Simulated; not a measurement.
**CaSi₂F₂ (interface cell): density, localisation and related maps**

```xyz
15
Lattice="3.8679 0.0000 0.0000 0.0000 3.8679 0.0000 0.0000 0.0000 18.4191" Properties=species:S:1:pos:R:3 pbc="T T T"
Si    0.0000    1.9340    1.5376
Si    0.0000    0.0000    2.8769
Si    1.9340    0.0000    4.2519
Si    1.9340    1.9340    5.6245
Si    0.0000    1.9340    7.0214
Si    0.0000    0.0000    8.2413
F     1.9340    1.9340   10.6370
F     0.0000    0.0000    9.9222
Ca    0.0000    1.9340   11.6015
F     0.0000    0.0000   12.9811
F     1.9340    1.9340   13.3100
Ca    1.9340    0.0000   14.3947
F     1.9340    1.9340   16.0016
F     0.0000    0.0000   15.8791
Ca    0.0000    1.9340   17.1104
```

Computed with DFT PBE, scalar-relativistic, plane waves, PAW.

In a PAW calculation such maps are meaningful between the atoms, not at the nuclei.

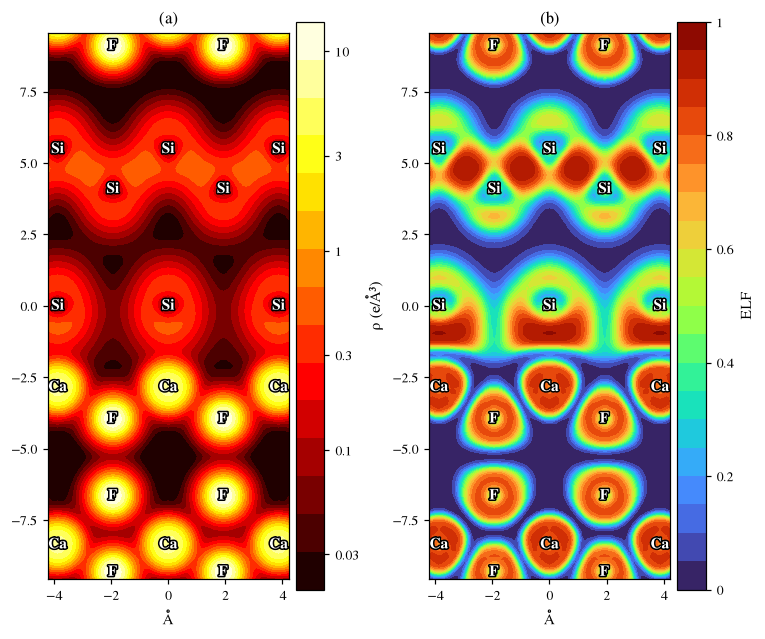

Figure 1. (a) valence electron density; (b) electron localisation function on the (010) plane of the calculation cell.

Q: Describe what can be read from this map.

A:
- The plane passes through Si, F and Ca nuclei.
- Ca–F (2.16 Å): ρ at the midpoint is about 0.39 e/Å³; the ELF peaks at about 0.80 in the valence shell of F, 0.6 Å from its nucleus, and drops to about 0.10 between the two atoms (no localised pair shows between them).
- Ca–Si (2.85 Å): the density is about 0.24 e/Å³ at the midpoint; the ELF peaks at about 0.95 in the valence shell of Si, 0.9 Å from its nucleus, and is about 0.60 at the midpoint.
- Ca–F (2.23 Å): ρ is about 0.32 e/Å³ halfway; the ELF peaks at about 0.80 in the valence shell of F, 0.6 Å from its nucleus, and drops to about 0.05 between the two atoms: no localised pair shows between them.
- Between the atoms the lowest density in this plane is 0.006 e/Å³.
- The features right at Ca lie inside the PAW spheres, where the map follows smoothed inner orbitals and isn't to be read closely.

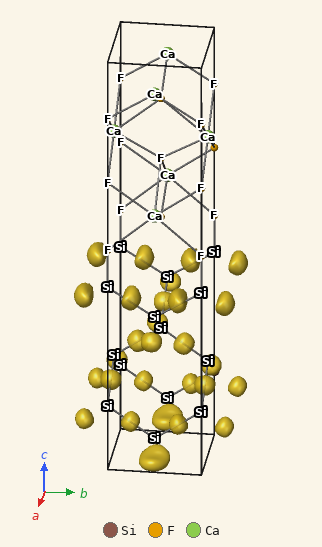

Figure 2. Isosurface of the electron localisation function at 0.9 (yellow), seen at an oblique angle. Only the valence region is drawn (cores and ρ < 0.01 e/Å³ removed). Sticks mark near contacts.

Q: What do the ELF domains correspond to?

A: The ELF exceeds this value in ten regions between bonded Si–Si atoms and one lobe of the valence shell of Si pointing towards Ca (polar bonds), counted in one cell of 15 atoms. Regions shared between cells count once. Along the contacts the grid gives the following. Si–F (1.68 Å): the ELF peaks at about 0.80 between the atoms.

Q: Does the calculation make it a metal, or give it a gap?

A: It has no gap at the Fermi level in this calculation.

The PBE cell relaxation behind this (15 atoms in its input) took 13 min (wall time) on 4 threads of Intel Xeon at 2.5 GHz (Skylake/Cascade Lake), with a peak memory of 1.1 GiB. Launch command: `dft run input.yaml --threads 4 --pin off --max-ram 8192MiB --backend cpu --events-out ev --progress --plain --runs-dir out`. The host was shared with other jobs. The program was a development build.
